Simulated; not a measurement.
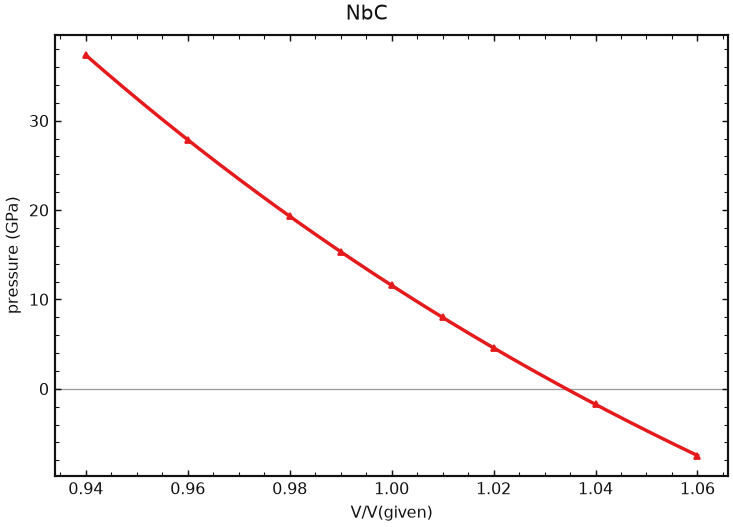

The plot gives the computed pressure against V/V(given) for NbC, space group Fm-3m (No. 225).

Cell as given: a = 3.111 Å, b = 3.111 Å, c = 3.111 Å, α = 60.00°, β = 60.00°, γ = 60.00°; 2 atoms.

Method: periodic Kohn-Sham DFT of a crystal at fixed atoms, scaled to the stated factor times the given cell; pressure positive in compression. Level: PBEsol.

method all-electron PAW; relativity scalar; k mesh 14×14×14; occupations Fermi–Dirac; smearing width 0.05 eV; nucleus Gaussian.

V(given) is 10.65 Å³/atom.

The numbers behind the figure:

```
V/V(given)  pressure (GPa)
      0.94            37.3
      0.96            27.9
      0.98            19.3
      0.99            15.3
      1.00            11.6
      1.01             8.0
      1.02             4.6
      1.04            -1.7
      1.06            -7.5
```

Timing: 9 timed runs behind this (inputs of 2 atoms) needed 4.5 to 7 s of wall time each (median 4.9 s), on one thread of AMD EPYC 9R45 (Zen 5). The hosts were shared with other jobs. The program was a development build.
